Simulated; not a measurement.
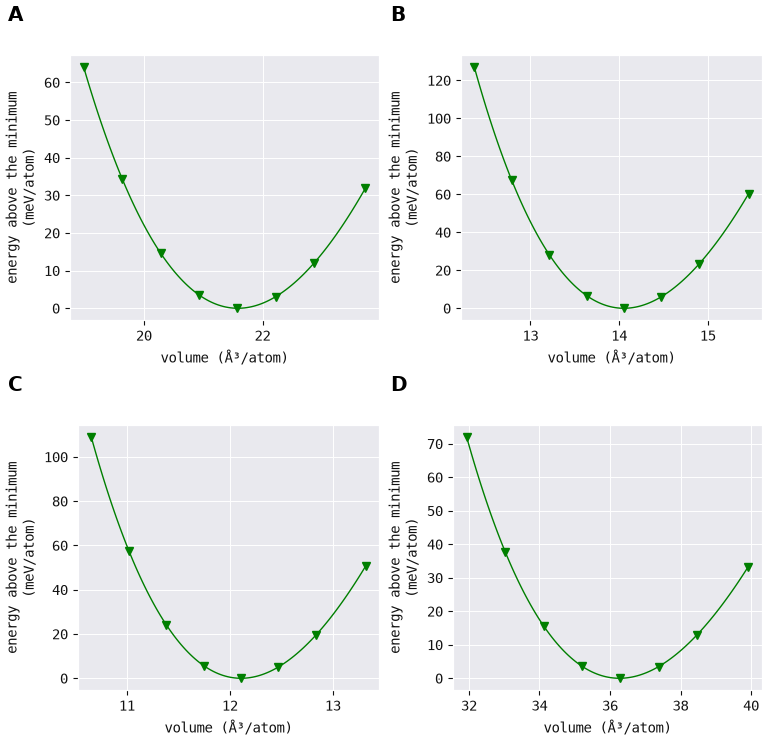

Each panel shows the energy above the minimum against volume for one of these solids: AlNi, Pm-3m (No. 221); CaSi₂, P-3m1 (No. 164); CdTe, P6_3mc (No. 186); Ti₃AlN, Pm-3m (No. 221).

Method: third-order Birch-Murnaghan fit to density functional energies at scaled volumes of the given relaxed cell, shape and atoms relaxed at each volume (as far as symmetry leaves them free); energies count from the fitted minimum; plane waves with PAW datasets, Γ-centred k mesh. Level: PBE, no spin polarisation.

Match the panels to the solids.

Answer. A is CaSi₂ (energy above the minimum from 0.0 meV/atom to 64.0 meV/atom, V0 21.58 Å³/atom, B0 54.7 GPa); B is Ti₃AlN (energy above the minimum from 0.0 meV/atom to 126.8 meV/atom, V0 14.05 Å³/atom, B0 162 GPa); C is AlNi (energy above the minimum from 0.0 meV/atom to 108.8 meV/atom, V0 12.11 Å³/atom, B0 159 GPa); D is CdTe (energy above the minimum from 0.0 meV/atom to 71.9 meV/atom, V0 36.27 Å³/atom, B0 34.9 GPa).

For AlNi, limits of the calculation: no spin polarisation, a magnetic state may lie lower.

For CdTe, limits of the calculation: a crossing between the sampled k points may be missed; odd k mesh can miss points on the zone edge.

Timing: 32 of the runs behind this (inputs of 2 to 5 atoms) took 1.9 to 48 s of wall time each (median 20 s), on 1 to 4 threads of various AMD EPYC, Arm Neoverse and Intel Xeon processors. The hosts were shared, and the program was a development build.
